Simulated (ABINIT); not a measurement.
## Run report: TiAs, elastic calculation (part 1 of 3)

System: TiAs (P6₃/mmc, 4 atoms in the cell).
Method: Kohn-Sham DFT of a periodic cell, LDA, HGH LDA, no spin polarisation (ABINIT 10.8.3).

The structure derives from a Materials Project entry.

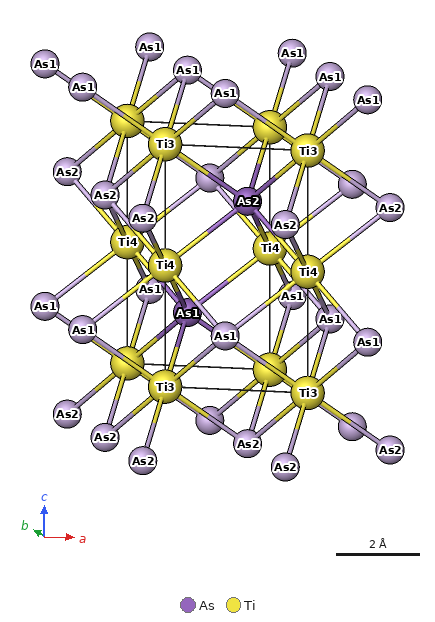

**Figure 1.** The input geometry (ball-and-stick view of the cell of the calculation, seen slightly off an axis; neighbours outside the cell are drawn fainter; atoms are numbered from 1 in the order of the input). An atom can appear more than once, as a periodic image. Near neighbours in the periodic cell (some may lie outside the picture): As has 6 Ti at 2.54 Å; Ti has 6 As at 2.54 Å.

Input file:
```
# Datasets
ndtset 2

# Pseudopotentials
pp_dirpath "./"
pseudos "As.hgh, Ti.hgh"

# Structure
acell 3*1.0 Angstrom
rprim
     3.5706682300     0.0000000000     0.0000000000
    -1.7853341100     3.0922893900     0.0000000000
     0.0000000000     0.0000000000     5.9411503700
ntypat 2
znucl 33 22
natom 4
typat 1 1 2 2
chkprim 0
chksymtnons 0
tolsym 1.0e-6
xred
            1/3            2/3            1/4
            2/3            1/3            3/4
            0.0            0.0            0.0
            0.0            0.0            1/2

# Plane-wave basis
ecut 38.0
ecutsm 0.5

# k points
ngkpt 6 6 4
nshiftk 1
shiftk 0.0 0.0 0.5

# Exchange and correlation
ixc 7

# Bands and occupations
nband 17
occopt 3
tsmear 0.00183747

# SCF cycle
nstep 80

# Output
prteig 0
prtebands 0
prtwf 0
prtden 0
prtpot 0

# Dataset 1: ground state
kptopt1 1
tolvrs1 1.0e-15
prtwf1 1
tolwfr1 1.0e-14
nbdbuf1 4
nline1 6

# Dataset 2: response at q = 0 to atomic displacements, strain
rfphon2 1
rfstrs2 3
rfatpol2 1 4
rfdir2 1 1 1
getwfk2 1
kptopt2 2
nqpt2 1
qpt2 0.0 0.0 0.0
tolvrs2 1.0e-9
```

File mrgddb.in:
```
merged_DDB
TiAs
2
runo_DS1_DDB
runo_DS2_DDB
```

File anaddb.abi:
```
ddb_filepath "merged_DDB"
output_file "anaddb.abo"
outdata_prefix "ana"
asr 2
chneut 0
dipdip 0
dieflag 0
enunit 0
elaflag 5
instrflag 1
eivec 0
nph1l 1
qph1l 0.0 0.0 0.0 1.0
```

Run as:
```bash
mpirun --bind-to none -np 4 abinit run.abi > log 2>&1
mrgddb < mrgddb.in > mrgddb.log 2>&1
anaddb anaddb.abi > anaddb.log 2>&1
```

What the program printed:
```
.Version 10.8.3 of ABINIT
 DATASET    1 : space group P6_3/m m c (#194); Bravais hP (primitive hexag.)
================================================================================
 Values of the parameters that define the memory need for DATASET  1.
     intxc =       0    ionmov =       0      iscf =       7    lmnmax =       6
     lnmax =       6     mgfft =      64  mpssoang =       3    mqgrid =    3116
     natom =       4  nloc_mem =       1    nspden =       1   nspinor =       1
    nsppol =       1      nsym =      24    n1xccc =       0    ntypat =       2
    occopt =       3   xclevel =       1
       mpw =        4975          nfft =      102400          nkpt =          14
================================================================================
================================================================================

 DATASET    2 : space group P6_3/m m c (#194); Bravais hP (primitive hexag.)
================================================================================
 Values of the parameters that define the memory need for DATASET  2 (RF).
     intxc =       0      iscf =       7    lmnmax =       6     lnmax =       6
     mgfft =      64  mpssoang =       3    mqgrid =    3116     natom =       4
  nloc_mem =       1    nspden =       1   nspinor =       1    nsppol =       1
      nsym =      24    n1xccc =       0    ntypat =       2    occopt =       3
   xclevel =       1
      nfft =      102400          nkpt =          72
================================================================================
================================================================================

--------------------------------------------------------------------------------
------------- Echo of variables that govern the present computation ------------
--------------------------------------------------------------------------------
 -outvars: echo values of preprocessed input variables --------
            acell      1.8897261259E+00  1.8897261259E+00  1.8897261259E+00 Bohr
              amu      7.49215900E+01  4.78800000E+01
          chkprim           0
      chksymtnons           0
             ecut      3.80000000E+01 Hartree
           ecutsm      5.00000000E-01 Hartree
           getwfk1          0
           getwfk2          1
              ixc           7
           jdtset        1    2
                       outvar_i_n : Printing only first  50 k-points.
           kptopt1          1
           kptopt2          2
         kptrlatt        6    0    0      0    6    0      0    0    4
          kptrlen      4.04855102E+01
            natom           4
            nband1         17
            nband2         17
           nbdbuf1          4
           nbdbuf2          2
           ndtset           2
            ngfft          40      40      64
             nkpt1         14
             nkpt2         72
            nline1          6
            nline2          4
             nqpt1          0
             nqpt2          1
            nstep          80
             nsym          24
           ntypat           2
                       prtocc : prtvol=0, do not print more k-points.
           occopt           3
        optdriver1          0
        optdriver2          1
           prtden           0
        prtebands           0
           prteig           0
            prtwf1          1
            prtwf2          0
           rfphon1          0
           rfphon2          1
           rfstrs1          0
           rfstrs2          3
            rprim      3.5706682300E+00  0.0000000000E+00  0.0000000000E+00
                      -1.7853341100E+00  3.0922893900E+00  0.0000000000E+00
                       0.0000000000E+00  0.0000000000E+00  5.9411503700E+00
           shiftk      0.00000000E+00  0.00000000E+00  5.00000000E-01
          spgroup         194
           tolsym      1.00000000E-06
           tolvrs1     1.00000000E-15
           tolvrs2     1.00000000E-09
           tolwfr1     1.00000000E-14
           tolwfr2     0.00000000E+00
           tsmear      1.83747000E-03 Hartree
            typat      1  1  2  2
                       outvars : Printing only first  50 k-points.
           xangst      3.3333336705E-09  2.0615262600E+00  1.4852875925E+00
                       1.7853341167E+00  1.0307631300E+00  4.4558627775E+00
                       0.0000000000E+00  0.0000000000E+00  0.0000000000E+00
                       0.0000000000E+00  0.0000000000E+00  2.9705751850E+00
            xcart      6.2990877236E-09  3.8957200328E+00  2.8067867680E+00
                       3.3737925237E+00  1.9478600164E+00  8.4203603041E+00
                       0.0000000000E+00  0.0000000000E+00  0.0000000000E+00
                       0.0000000000E+00  0.0000000000E+00  5.6135735361E+00
             xred      3.3333333333E-01  6.6666666667E-01  2.5000000000E-01
                       6.6666666667E-01  3.3333333333E-01  7.5000000000E-01
                       0.0000000000E+00  0.0000000000E+00  0.0000000000E+00
                       0.0000000000E+00  0.0000000000E+00  5.0000000000E-01
            znucl       33.00000   22.00000

================================================================================

 chkinp: Checking input parameters for consistency, jdtset=   1.

 chkinp: Checking input parameters for consistency, jdtset=   2.

================================================================================
== DATASET  1 ==================================================================

--- !DatasetInfo
iteration_state: {dtset: 1, }
dimensions: {natom: 4, nkpt: 14, mband: 17, nsppol: 1, nspinor: 1, nspden: 1, mpw: 4975, }
cutoff_energies: {ecut:  38.0, pawecutdg:  -1.0, }
electrons: {nelect:   1.80000000E+01, charge:   0.00000000E+00, occopt:   3.00000000E+00, tsmear:   1.83747000E-03, }
meta: {optdriver: 0, ionmov: 0, optcell: 0, iscf: 7, paral_kgb: 0, }
...

 Exchange-correlation functional for the present dataset will be:
  LDA: Perdew-Wang 92 LSD fit to Ceperley-Alder data - ixc=7
  J.P.Perdew and Y.Wang, PRB 45, 13244 (1992)

 Real(R)+Recip(G) space primitive vectors, cartesian coordinates (Bohr,Bohr^-1):
 R(1)=  6.7475850  0.0000000  0.0000000  G(1)=  0.1482012  0.0855640  0.0000000
 R(2)= -3.3737925  5.8435800  0.0000000  G(2)=  0.0000000  0.1711280  0.0000000
 R(3)=  0.0000000  0.0000000 11.2271471  G(3)=  0.0000000  0.0000000  0.0890698
 Unit cell volume ucvol=  4.4268701E+02 bohr^3
 Angles (23,13,12)=  9.00000000E+01  9.00000000E+01  1.20000000E+02 degrees

 getcut: wavevector=  0.0000  0.0000  0.0000  ngfft=  40  40  64
         ecut(hartree)=     38.000   => boxcut(ratio)=   2.05425

--- Pseudopotential description ------------------------------------------------
- pspini: atom type   1  psp file is ./As.hgh
  33.00000   5.00000     10605                znucl, zion, pspdat
    3    1    2    0      2001   0.00000      pspcod,pspxc,lmax,lloc,mmax,r2well

 pspatm : COMMENT -
  the projectors are not normalized,
  so that the KB energies are not consistent with
  definition in PRB44, 8503 (1991).
  However, this does not influence the results obtained hereafter.

- pspini: atom type   2  psp file is ./Ti.hgh
  22.00000   4.00000     10605                znucl, zion, pspdat
    3    1    2    0      2001   0.00000      pspcod,pspxc,lmax,lloc,mmax,r2well

 pspatm : COMMENT -
  the projectors are not normalized,
  so that the KB energies are not consistent with
  definition in PRB44, 8503 (1991).
  However, this does not influence the results obtained hereafter.

   7.74852465E+02                                ecore*ucvol(ha*bohr**3)
--------------------------------------------------------------------------------

================================================================================

--- !BeginCycle
iteration_state: {dtset: 1, }
solver: {iscf: 7, nstep: 80, nline: 6, wfoptalg: 0, }
tolerances: {tolwfr: 1.00E-14, tolvrs: 1.00E-15, }
...

     iter   Etot(hartree)      deltaE(h)  residm     vres2
 ETOT  1  -19.208797924942    -1.921E+01 1.478E-02 3.649E+03
 ETOT  2  -19.448247713912    -2.394E-01 1.640E-04 3.225E+03
 ETOT  3  -19.983438801413    -5.352E-01 3.820E-03 1.506E+02
 ETOT  4  -20.016091534467    -3.265E-02 2.551E-04 4.464E-01
 ETOT  5  -20.016436428990    -3.449E-04 5.640E-06 9.621E-02
 ETOT  6  -20.016455470564    -1.904E-05 3.796E-07 3.516E-03
 ETOT  7  -20.016456119298    -6.487E-07 1.856E-08 1.256E-04
 ETOT  8  -20.016456145166    -2.587E-08 2.049E-09 4.880E-06
 ETOT  9  -20.016456146187    -1.021E-09 1.227E-10 2.313E-08
 ETOT 10  -20.016456146192    -5.308E-12 1.771E-11 1.509E-10
 ETOT 11  -20.016456146192     2.167E-13 1.142E-12 4.674E-12
 ETOT 12  -20.016456146192     1.066E-14 1.480E-13 7.109E-14
 ETOT 13  -20.016456146192    -1.137E-13 9.863E-15 7.198E-15
 ETOT 14  -20.016456146192     2.132E-14 9.858E-15 2.141E-15
 ETOT 15  -20.016456146192    -9.948E-14 9.858E-15 5.104E-15
 ETOT 16  -20.016456146192     1.279E-13 9.858E-15 7.335E-15
 ETOT 17  -20.016456146192    -9.592E-14 9.857E-15 5.018E-15
 ETOT 18  -20.016456146192     8.171E-14 9.856E-15 4.296E-15
 ETOT 19  -20.016456146192    -3.908E-14 9.857E-15 7.614E-15
 ETOT 20  -20.016456146192     1.137E-13 9.854E-15 1.727E-17

 At SCF step   20  max residual=  9.85E-15 < tolwfr=  1.00E-14 AND vres2   =  1.73E-17 < tolvrs=  1.00E-15 =>converged.

 Cartesian components of stress tensor (hartree/bohr^3)
  sigma(1 1)= -1.48718532E-05  sigma(3 2)=  0.00000000E+00
  sigma(2 2)= -1.48718388E-05  sigma(3 1)=  0.00000000E+00
  sigma(3 3)=  2.09658153E-05  sigma(2 1)= -6.36911072E-12

--- !ResultsGS
iteration_state: {dtset: 1, }
comment   : Summary of ground state results
lattice_vectors:
- [  6.7475850,   0.0000000,   0.0000000, ]
- [ -3.3737925,   5.8435800,   0.0000000, ]
- [  0.0000000,   0.0000000,  11.2271471, ]
lattice_lengths: [   6.74759,    6.74759,   11.22715, ]
lattice_angles: [ 90.000,  90.000, 120.000, ] # degrees, (23, 13, 12)
lattice_volume:   4.4268701E+02
convergence: {deltae:  1.137E-13, res2:  1.727E-17, residm:  9.854E-15, diffor: null, }
etotal    :  -2.00164561E+01
entropy   :   0.00000000E+00
fermie    :   2.50780521E-01
cartesian_stress_tensor: # hartree/bohr^3
- [ -1.48718532E-05,  -6.36911072E-12,   0.00000000E+00, ]
- [ -6.36911072E-12,  -1.48718388E-05,   0.00000000E+00, ]
- [  0.00000000E+00,   0.00000000E+00,   2.09658153E-05, ]
pressure_GPa:   8.6085E-02
xred      :
- [  3.3333E-01,   6.6667E-01,   2.5000E-01, As]
- [  6.6667E-01,   3.3333E-01,   7.5000E-01, As]
- [  0.0000E+00,   0.0000E+00,   0.0000E+00, Ti]
- [  0.0000E+00,   0.0000E+00,   5.0000E-01, Ti]
cartesian_forces: # hartree/bohr
- [  1.97930374E-26,  -3.68629564E-28,  -0.00000000E+00, ]
- [ -3.19242539E-27,   4.05492486E-27,  -0.00000000E+00, ]
- [ -8.30030601E-27,  -1.84314765E-27,  -0.00000000E+00, ]
- [ -8.30030601E-27,  -1.84314765E-27,  -0.00000000E+00, ]
force_length_stats: {min:   5.16081345E-27, max:   1.97964698E-26, mean:   1.04905640E-26, }
...

 Integrated electronic density in atomic spheres:
 ------------------------------------------------
 Atom  Sphere_radius  Integrated_density
    1        2.00000          2.54129513
    2        2.00000          2.54129513
    3        2.00000          1.85639839
    4        2.00000          1.85639839
================================================================================

 ----iterations are completed or convergence reached----

 Mean square residual over all n,k,spin=   34.013E-16; max=  98.535E-16
 reduced coordinates (array xred) for    4 atoms
       0.333333333333      0.666666666667      0.250000000000
       0.666666666667      0.333333333333      0.750000000000
       0.000000000000      0.000000000000      0.000000000000
       0.000000000000      0.000000000000      0.500000000000
 rms dE/dt=  6.1130E-26; max dE/dt=  8.6165E-26; dE/dt below (all hartree)
    1      -0.000000000000      0.000000000000      0.000000000000
    2      -0.000000000000     -0.000000000000      0.000000000000
    3       0.000000000000      0.000000000000      0.000000000000
    4       0.000000000000      0.000000000000      0.000000000000

 cartesian coordinates (angstrom) at end:
    1      0.00000000333333     2.06152626000000     1.48528759250000
    2      1.78533411666667     1.03076313000000     4.45586277750000
    3      0.00000000000000     0.00000000000000     0.00000000000000
    4      0.00000000000000     0.00000000000000     2.97057518500000

 cartesian forces (hartree/bohr) at end:
    1      0.00000000000000    -0.00000000000000    -0.00000000000000
    2     -0.00000000000000     0.00000000000000    -0.00000000000000
    3     -0.00000000000000    -0.00000000000000    -0.00000000000000
    4     -0.00000000000000    -0.00000000000000    -0.00000000000000
 frms,max,avg= 6.8502966E-27 1.9793037E-26   0.000E+00  0.000E+00  0.000E+00 h/b
```

Time and hardware: a run of the LDA elastic-constant calculation behind this (4 atoms in its input) took 4.4 min of wall time on 4 MPI ranks of Arm Neoverse V2. The host was shared, so the time is rough.
